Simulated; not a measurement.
System: ZrH, space group P4_2/mmc (No. 131).

The given structure:
```cif
data_structure
_symmetry_space_group_name_H-M 'P 1'
_symmetry_Int_Tables_number 1
_cell_length_a 3.2428
_cell_length_b 3.2428
_cell_length_c 4.9480
_cell_angle_alpha 90.000
_cell_angle_beta 90.000
_cell_angle_gamma 90.000
_cell_volume 52.03
loop_
_atom_site_label
_atom_site_type_symbol
_atom_site_fract_x
_atom_site_fract_y
_atom_site_fract_z
_atom_site_occupancy
Zr1 Zr 0.00000 0.50000 0.00000 1
Zr2 Zr 0.50000 0.00000 0.50000 1
H1 H 0.00000 0.00000 0.75000 1
H2 H 0.00000 0.00000 0.25000 1
```

Method: periodic Kohn-Sham DFT of a crystal at fixed atoms, scaled to the stated factor times the given cell; pressure positive in compression. Level: PBEsol.

method frozen-core PAW; relativity scalar; k mesh 9×9×6; occupations Fermi–Dirac; smearing width 0.02 eV; wave cutoff 420 eV; PAW set soft_2.

V(given) is 13.01 Å³/atom.

Predict the pressure and largest field gradient Vzz against V/V(given). The V/V(given) takes the values 0.96, 0.99, 1.02, 1.06.

The pressure falls from 2.4 GPa at V/V(given) 0.96 to −8.5 GPa at 1.06, and changes sign near 0.98. The largest field gradient Vzz falls from 8.653 1e21 V/m² at V/V(given) 0.96 to 6.293 1e21 V/m² at 1.06.

```json
{"V/V(given)": "0.96", "pressure (GPa)": "2.4", "largest field gradient Vzz (1e21 V/m²)": "8.653"}
{"V/V(given)": "0.99", "pressure (GPa)": "-1.4", "largest field gradient Vzz (1e21 V/m²)": "7.818"}
{"V/V(given)": "1.02", "pressure (GPa)": "-4.7", "largest field gradient Vzz (1e21 V/m²)": "7.109"}
{"V/V(given)": "1.06", "pressure (GPa)": "-8.5", "largest field gradient Vzz (1e21 V/m²)": "6.293"}
```

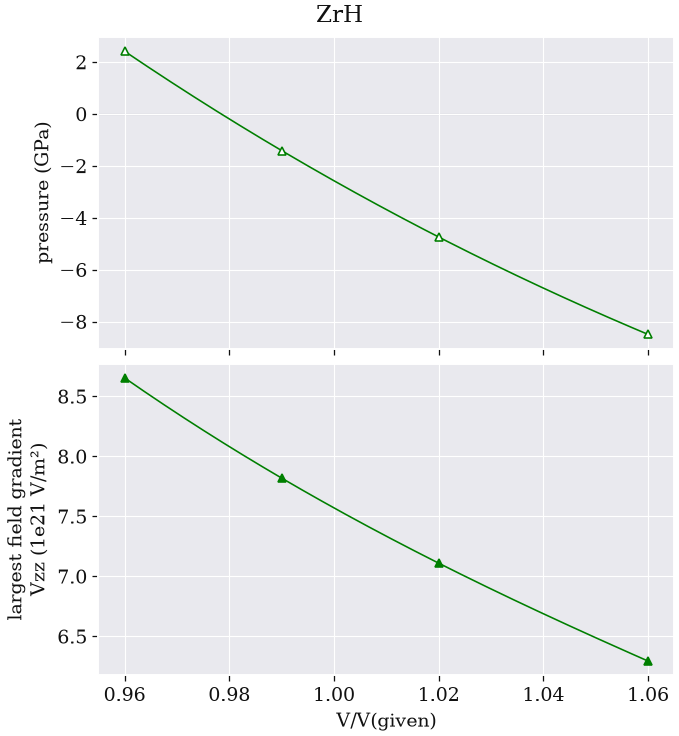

Limits of the calculation: PAW files made with PBE; no gap: field gradients move with the k mesh; the atomic fractions, and in a volume scan the shape, are frozen while scaling, which makes layered, chain and framework solids too stiff.

Timing: 4 timed runs behind this (inputs of 4 atoms) took 3.3 to 3.4 s of wall time each, on one thread of Arm Neoverse V2. Launch command: `dft run input.yaml --threads 1 --pin off --max-ram 4096MiB --backend cpu --events-out ev --progress --plain --runs-dir out`. The hosts were shared, and the program was a development build.
